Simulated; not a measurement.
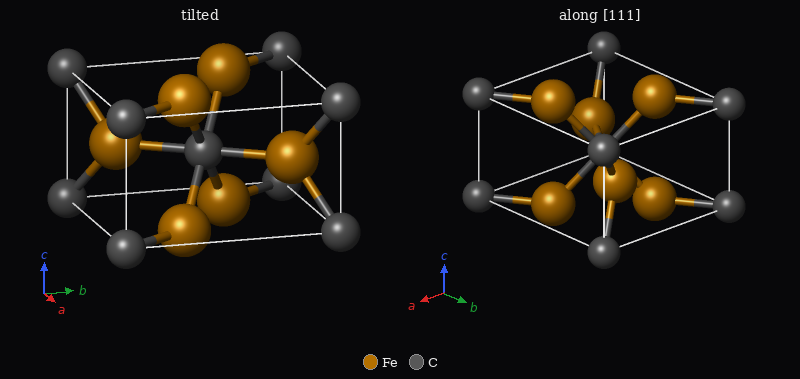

Drawn in the ball-and-stick manner and seen slightly off an axis and along [111]. Lines trace the edges of the conventional unit cell. Cell: a = 4.271 Å, b = 4.722 Å, c = 2.835 Å, α = 90.00°, β = 90.00°, γ = 90.00°.

Explain the picture.

- Chemical formula Fe$_{2}$C.
- Space group: Pnnm (No. 58). Lattice: primitive orthorhombic.
- In the cell are 4 Fe, 2 C, which makes 2 formula units.
- Each Fe is bonded to three C at about 1.9 Å. C is coordinated by six Fe in an octahedral arrangement at about 1.9 Å. Some metal-metal contacts may not be counted.
- The bonds build a three-dimensional framework.

It derives from an entry, possibly a prediction, of the Crystallography Open Database. Earlier steps of the study may have refined or changed the cell and positions. The program was used for an electronic-structure calculation on it.

Time and hardware: the run behind this (6 atoms in its input) needed 41 s of wall time on 2 threads (processor not recorded). The program was a development build.
